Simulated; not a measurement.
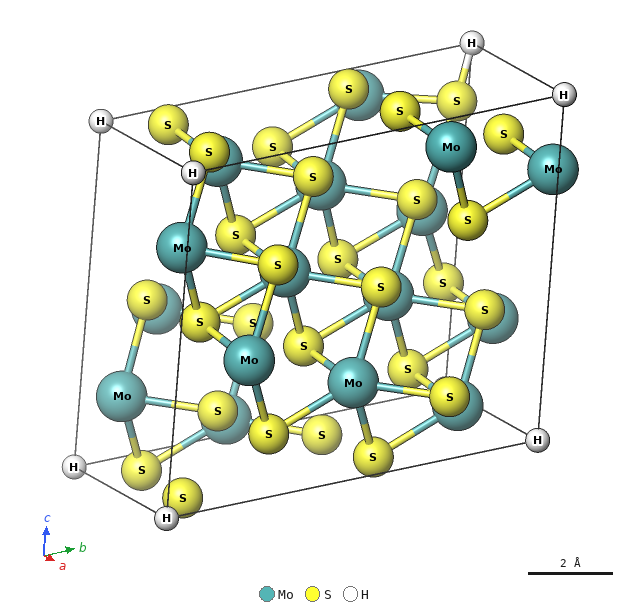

Drawn in the ball-and-stick manner and seen slightly off an axis. The wireframe shows the simulation cell. Cell: a = 9.158 Å, b = 9.158 Å, c = 9.158 Å, α = 73.12°, β = 73.12°, γ = 73.12°.

- The structure is one of Mo₁₂HS₂₄.
- The structure is triclinic, space group P1.
- Cell content 12 Mo, 1 H, 24 S; Z = 1.
- Mo is coordinated by six S in a distorted trigonal prismatic arrangement at about 2.4 to 2.8 Å. The coordination shell of H holds one S at about 1.4 Å. Some metal-metal contacts may not be counted.
- The contacts within bonding distance build Mo12HS24 layers parallel to (111).

The structure comes from a structure listed in the Materials Project, repeated into a supercell with a point defect put in. The atoms were relaxed in a fixed cell with the program, DFT PBE+D3(BJ), scalar-relativistic, plane waves, PAW.

Run time: the PBE+D3(BJ) relaxation behind this (37 atoms in its input) needed 3.2 min of wall time on 4 threads of Arm Neoverse V1, with a peak memory of 2.6 GiB. The host was shared, so the time is rough. The program was a development build.
